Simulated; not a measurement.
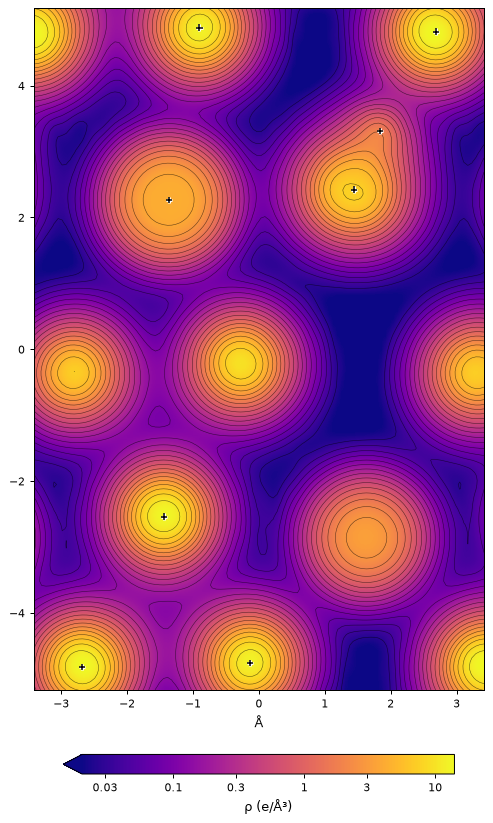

The valence pseudo-density on a plane through atoms (crosses mark nuclei in the plane).

Level of theory: DFT, PBE, plane-wave PAW, default files, scalar-relativistic.

Candidates:
A. Li3In2P3O12, a = 9.17 Å, b = 9.17 Å, c = 9.17 Å, α = 55.29°, β = 55.29°, γ = 55.29°. Space group R-3; a structure from a database of computed crystals, not necessarily the ambient phase; not relaxed (largest force 0.8 eV/Å); computed pressure about 7 GPa in this cell; the program warned that the cutoff is below the recommended one.
B. TiO2, a = 12.31 Å, b = 3.77 Å, c = 6.62 Å, α = 90.00°, β = 106.95°, γ = 90.00°. Space group C2/m; a structure from a database of computed crystals, not necessarily the ambient phase; computed without spin polarisation.
C. K2AlH2OF5, a = 6.13 Å, b = 7.47 Å, c = 6.14 Å, α = 90.00°, β = 97.17°, γ = 90.00°. Space group P2₁/m.

Which system is this?

Answer. Candidate C: K2AlH2OF5 on the (011̄) plane of the conventional cell, which holds K, H, O and F. O–H (0.98 Å): ρ is about 3.7 e/Å³ halfway. K–F (2.67 Å): the density is about 0.12 e/Å³ at the midpoint.

Cost: 3 timed runs behind this (inputs of 12 to 40 atoms) took 48 s to 6 min of wall time each, on one thread of various Arm Neoverse processors. Launch command of the longest: `dft run input.yaml --threads 1 --pin off --max-ram 3072MiB --backend cpu --events-out ev --progress --plain --runs-dir out`. The hosts were shared, and the program was a development build.
